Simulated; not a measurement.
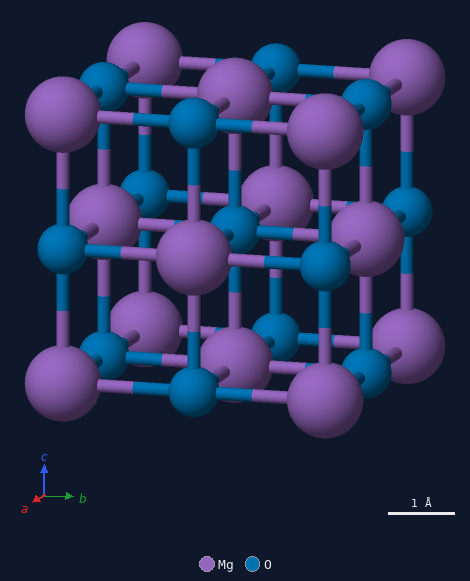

Lattice vibrations of solid MgO, at the zone centre. Style: ball-and-stick. Shown: the conventional cell (4 times the calculation's cell), slightly off an axis. Lengths and directions refer to the drawn axes.

All numbers below come from DFT PBEsol, scalar-relativistic, plane waves, PAW.

Input
```yaml
crystal:
  lattice:
    - [0.0, 2.1070991292, 2.1070991292]
    - [2.1070991292, 0.0, 2.1070991292]
    - [2.1070991292, 2.1070991292, 0.0]
  atoms:
    - { symbol: Mg, position: [0.0, 0.0, 0.0] }
    - { symbol: O, position: [0.5, 0.5, 0.5] }
basis:
  ecutwfc: 420
kpoints:
  mp_grid: { grid: [10, 10, 10] }
hamiltonian:
  xc: pbesol
scf:
  occupations: { method: fixed }
output:
  eigenvalues: true
phonons:
  method: dfpt
  dielectric: true
  rigid_motions: translations
  eigenvectors: true
```

Command:
```bash
dft run input.yaml --threads 1 --pin off --max-ram 4096MiB --backend cpu --events-out ev --progress --plain --runs-dir out
```

Frequencies are those without the non-analytic (LO–TO) term.

Question: Which optical modes does it have, at what frequencies, and is it stable there?

Answer: The calculation's cell holds 2 atoms, so there are 3 optical modes, in 1 level. The optical modes span T₁u. No level is unstable.

```json
{"level": "1", "symmetry": "T₁u", "frequency (cm⁻¹)": "388", "activity": "infrared-active"}
```

The modes drawn as arrows (one member of each degenerate set):

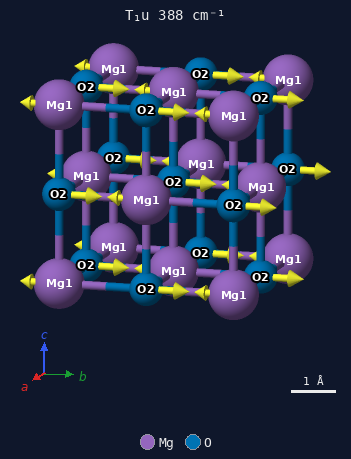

The PBEsol phonon run behind this needed 9.9 s of wall time on one thread of Arm Neoverse V1, with a peak memory of 0.35 GiB. The host was shared with other jobs. The program was a development build.
